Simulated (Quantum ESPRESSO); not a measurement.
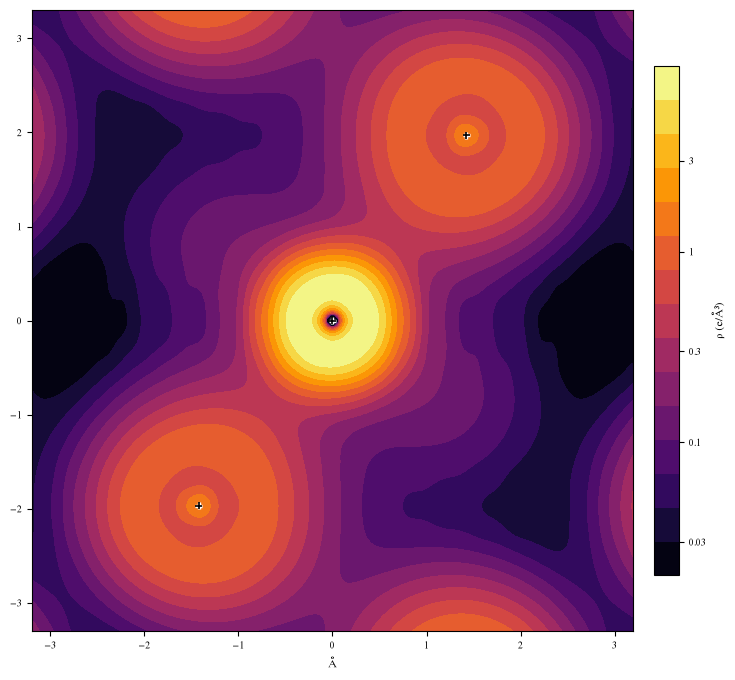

The valence charge density (pseudo) on a plane through atoms (crosses mark nuclei in the plane).

The calculation used Quantum ESPRESSO, Kohn-Sham DFT of a periodic cell, PBEsol, GBRV 1.5 PBEsol.

Candidates:
A. TiO₂, a = 3.78 Å, b = 3.78 Å, c = 9.51 Å, α = 90.00°, β = 90.00°, γ = 90.00°. Space group I4₁/amd.
B. KF, a = 5.34 Å, b = 5.34 Å, c = 5.34 Å, α = 90.00°, β = 90.00°, γ = 90.00°. Space group Fm-3m.
C. TiS₂, a = 3.41 Å, b = 3.41 Å, c = 5.70 Å, α = 90.00°, β = 90.00°, γ = 120.00°. Space group P-3m1; computed pressure about −4 GPa in this cell.

> Which system is this?

Candidate C: TiS₂ on the (110) plane of the conventional cell, which holds Ti and S. Ti–S (2.43 Å): the density is about 0.47 e/Å³ at the midpoint.

Run times: 3 timed runs behind this (PBEsol single point; inputs of 2 to 6 atoms) needed 22 to 71 s of wall time each, on 2 MPI ranks of various AMD EPYC and Intel Xeon processors. The hosts were shared, so the times are rough. Quantum ESPRESSO was version 7.5.
